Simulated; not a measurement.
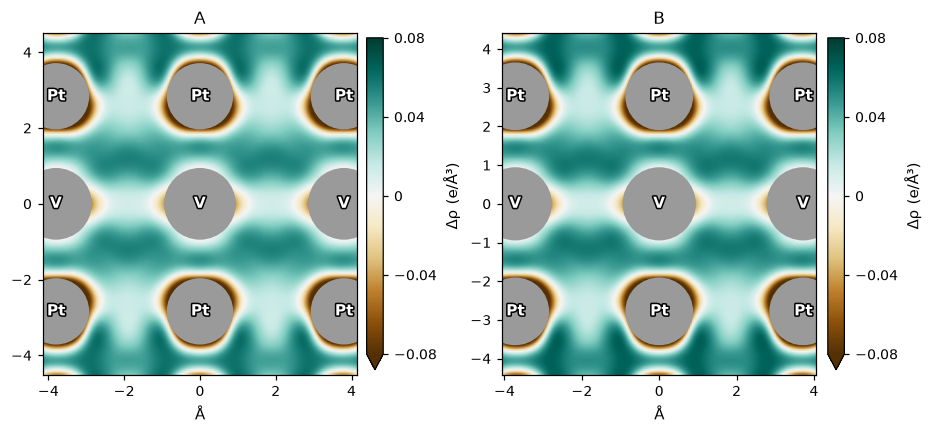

VPt2: deformation density on the (100) plane of the conventional cell at two volumes, with the same fractional coordinates and one colour scale. Grey discs cover the cores. Panel B has 94 % of the volume of panel A.

Space group Immm; not relaxed (largest force 0.4 eV/Å); spin-polarised.

Method: DFT PBE, scalar-relativistic, plane waves, PAW.

Question: What changes between the database cell and the scaled one?

Answer: From A to B, Pt–Pt goes from 2.65 to 2.59 Å, and Δρ at its midpoint stays at +0.04 e/Å³. The pressure is 6 GPa in A and 26 GPa in B. The rearranged charge is 0.30 e an atom in A and 0.30 e in B. The scaled cell isn't relaxed: forces reach 0.6 eV/Å.

Run times: 2.1 min (base cell) and 110 s (scaled cell), on 2 threads of Arm Neoverse N1, on a shared host.
